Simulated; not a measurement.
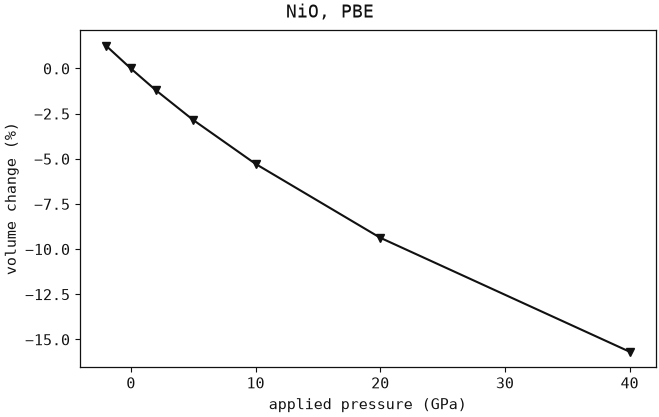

The plot gives the computed volume change against applied pressure for NiO, space group Fm-3m (No. 225).

Starting cell:
```xyz
2
Lattice="0.0000 2.1082 2.1082 2.1082 0.0000 2.1082 2.1082 2.1082 0.0000" Properties=species:S:1:pos:R:3 pbc="T T T"
Ni    0.0000    0.0000    0.0000
O     2.1082    2.1082    2.1082
```

Computed with an electronic-structure code: volume, enthalpy and cell of a crystal along a series of hydrostatic pressures at zero temperature, keeping its symmetry; changes are against the given cell; the k mesh follows the cell and the gap; plane waves with PAW datasets, Γ-centred k mesh; energies extrapolated to zero smearing. Level: PBE, collinear spin. The state reached is ferromagnetic.

- wave cutoff: 420 eV
- occupations: Gaussian
- k mesh at zero pressure: 18×18×18
- smearing width at zero pressure: 0.1 eV

From this curve and the settings, what does the calculation give for the change of a, cell moment and enthalpy change at the same points?

The change of a falls from 0.42 % at applied pressure −2 GPa to −5.52 % at 40 GPa. The cell moment falls from 1.83 μB at applied pressure −2 GPa to 1.15 μB at 40 GPa. The enthalpy change rises from −0.12 eV/atom at applied pressure −2 GPa to 2.13 eV/atom at 40 GPa.

```json
{"applied pressure (GPa)": "-2", "change of a (%)": "0.42", "cell moment (μB)": "1.83", "enthalpy change (eV/atom)": "-0.12"}
{"applied pressure (GPa)": "0", "change of a (%)": "0.00", "cell moment (μB)": "1.81", "enthalpy change (eV/atom)": "0.00"}
{"applied pressure (GPa)": "2", "change of a (%)": "-0.40", "cell moment (μB)": "1.78", "enthalpy change (eV/atom)": "0.12"}
{"applied pressure (GPa)": "5", "change of a (%)": "-0.96", "cell moment (μB)": "1.73", "enthalpy change (eV/atom)": "0.29"}
{"applied pressure (GPa)": "10", "change of a (%)": "-1.79", "cell moment (μB)": "1.66", "enthalpy change (eV/atom)": "0.57"}
{"applied pressure (GPa)": "20", "change of a (%)": "-3.23", "cell moment (μB)": "1.52", "enthalpy change (eV/atom)": "1.11"}
{"applied pressure (GPa)": "40", "change of a (%)": "-5.52", "cell moment (μB)": "1.15", "enthalpy change (eV/atom)": "2.13"}
```

Note: another magnetic order may lie lower.

Cost: 7 timed runs behind this (inputs of 2 atoms) needed 8.8 to 35 s of wall time each (median 16 s), on one thread of AMD EPYC 9R45 (Zen 5) or Intel Xeon 6975P-C (Granite Rapids). For example: PBE cell relaxation, 35 s. Launch command: `dft run input.yaml --threads 1 --pin off --max-ram 2560MiB --backend cpu --events-out ev --progress --plain --runs-dir out`. The hosts were shared, and the program was a development build.
